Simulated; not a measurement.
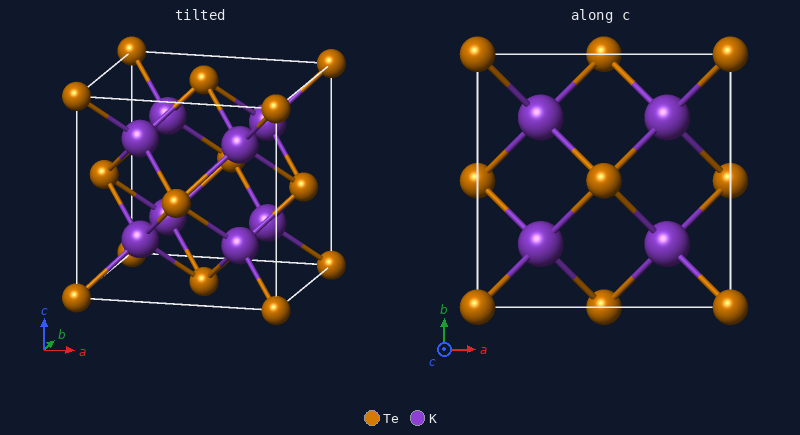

Ball-and-stick drawing of the structure, looking slightly off an axis and along the c axis. Thin lines show the conventional unit cell, with boundary atoms drawn in all their periodic places. Cell: a = 8.23 Å, b = 8.23 Å, c = 8.23 Å, α = 90.00°, β = 90.00°, γ = 90.00°.

The starting point was a structure as deposited in the Crystallography Open Database, scaled to 100.6 % of the listed volume. It was relaxed with DFT, PAW plane waves, PBE.

> What structure is drawn here?

It has the composition K$_{2}$Te. The symmetry is that of Fm-3m (No. 225), on a face-centred cubic lattice. This arrangement goes by the name antifluorite. The cell comprises 4 formula units: 8 K, 4 Te. About every Te there are eight K in a cubic arrangement at about 3.6 Å. Each K is bonded to four Te in a tetrahedral arrangement at about 3.6 Å. The bonds build a three-dimensional framework.

The calculation used an electronic-structure code, DFT, PAW plane waves, PBE, with plane waves up to 420 eV, k-points about 0.22 Å⁻¹ apart, cold smearing of 0.25 eV, no spin polarisation.

> What does the calculation say: metal or gapped?

A semiconductor at this level, with a gap of 2.14 eV on the k-mesh.

> List the Bader charges.

K +0.76 e; Te -1.51 e.

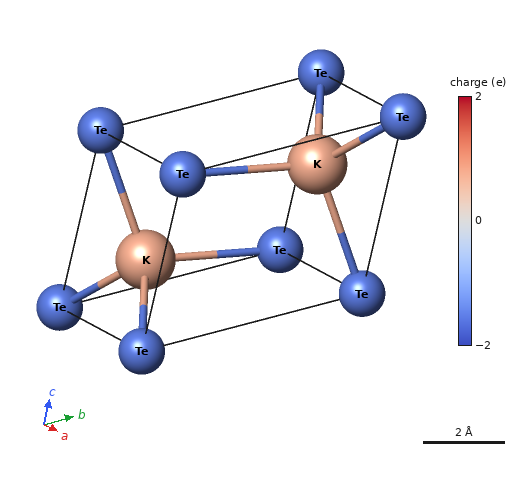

The atoms coloured by those charges. The run's cell of 3 atoms is drawn, so axes and origin can differ from the first picture.

> Can this geometry be taken as optimised?

Yes. All forces vanish to within 0.01 eV/Å. The pressure is 0.0 GPa, close to zero.

Time and hardware: the run behind this (3 atoms in its input) took 14 s on 2 threads of Arm Neoverse V1. Launch command: `dft run input.yaml --threads 2 --pin off --max-ram 3584MiB --backend cpu --events-out ev --progress --plain --runs-dir out`. The host was shared, so the time is rough. The program was a development build.
